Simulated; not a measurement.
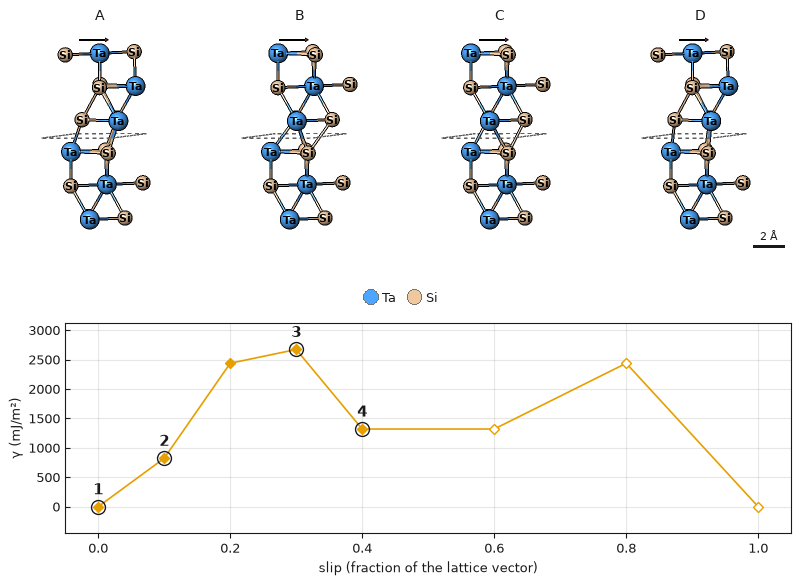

A scan of crystalline TaSi2 (P6_422): the crystal above a cut along the (0 0 1) plane of the conventional cell (between a plane of Si/Ta below and one of Si/Ta above, 2.19 Å apart) is slid rigidly by fractions of an in-plane lattice vector 4.76 Å long (a generalised stacking fault). One cut stands in each cell, which starts 13.1 Å high; nothing is relaxed, and the dashed outline marks the cut, the arrow on top the direction of slip. The frames are shuffled; the numbered points of the plot belong to them. Hollow markers are points alike by symmetry, not computed again. Style: ball-and-stick. Shown: the layers on both sides of the cut, from the side, nearly along the cut plane.

Computed with an electronic-structure code, DFT PBEsol, scalar-relativistic, plane waves, PAW. Set-up: plane-wave cutoff 420 eV; k-point mesh 9 × 9 × 3; occupations gaussian; smearing width 0.15 eV; no spin polarisation. Energies (free energies at the smearing named) are counted from the relaxed crystal.

### Which frame belongs to which numbered point?

Point 1 is frame C (the slip 0.00, 0 mJ/m²); 2 is frame B (the slip 0.10, 824 mJ/m²); 3 is frame D (the slip 0.30, 2673 mJ/m²); 4 is frame A (the slip 0.40, 1321 mJ/m²). The curve starts and ends at zero, since a full lattice vector restores the crystal. Its highest computed point is 2673 mJ/m² at slip 0.30. The points are too sparse to place its extrema closely. Relaxation across the fault would lower the values.

Run times: 5 of the runs behind this (PBEsol single point; inputs of 18 atoms) needed 17 to 90 s of wall time each (median 75 s), on 2 threads of Intel Xeon Platinum 8559C (Emerald Rapids). Launch command: `dft run input.yaml --threads 2 --pin off --max-ram 5120MiB --backend cpu --events-out ev --progress --plain --runs-dir out`. The hosts were shared, and the program was a development build.
